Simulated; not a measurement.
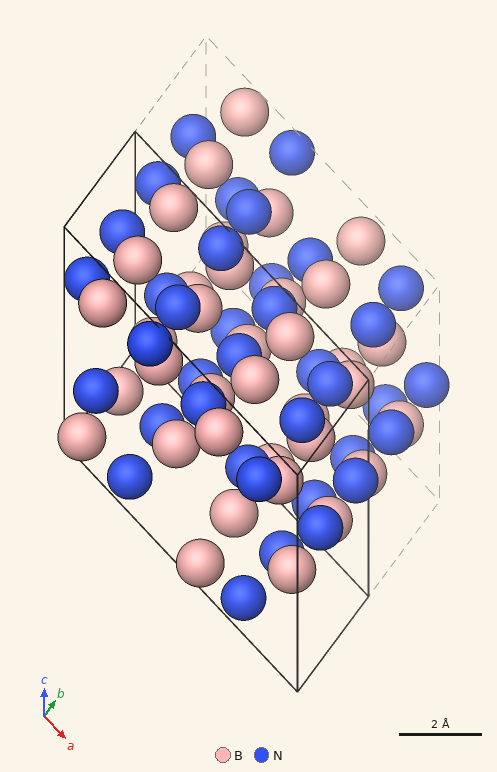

The crystal in a spheres-only representation, seen from a general direction. The solid frame is a single conventional unit cell within a 1×2×1 block. Cell: a = 8.449 Å, b = 5.109 Å, c = 6.118 Å, α = 90.00°, β = 133.67°, γ = 90.00°.

The stoichiometry is B8N7. The atoms follow space group Cm (No. 8); the Bravais lattice is base-centred monoclinic. Content of the cell: 16 B, 14 N (Z = 2).

The initial geometry was a structure listed in the Materials Project. Later steps of the study changed the cell or its atoms. The atoms were relaxed in a fixed cell with DFT PBE, scalar-relativistic, plane waves, PAW.

At this level of theory the cell isn't at rest (compressed, at 36 GPa), so its distances can differ from those at equilibrium, the more so the softer the solid.

Cost: the PBE relaxation behind this (15 atoms in its input) took 82 s of wall time on 4 threads of Arm Neoverse V1, with a peak memory of 0.54 GiB. The host was shared, so the time is rough. The program was a development build.
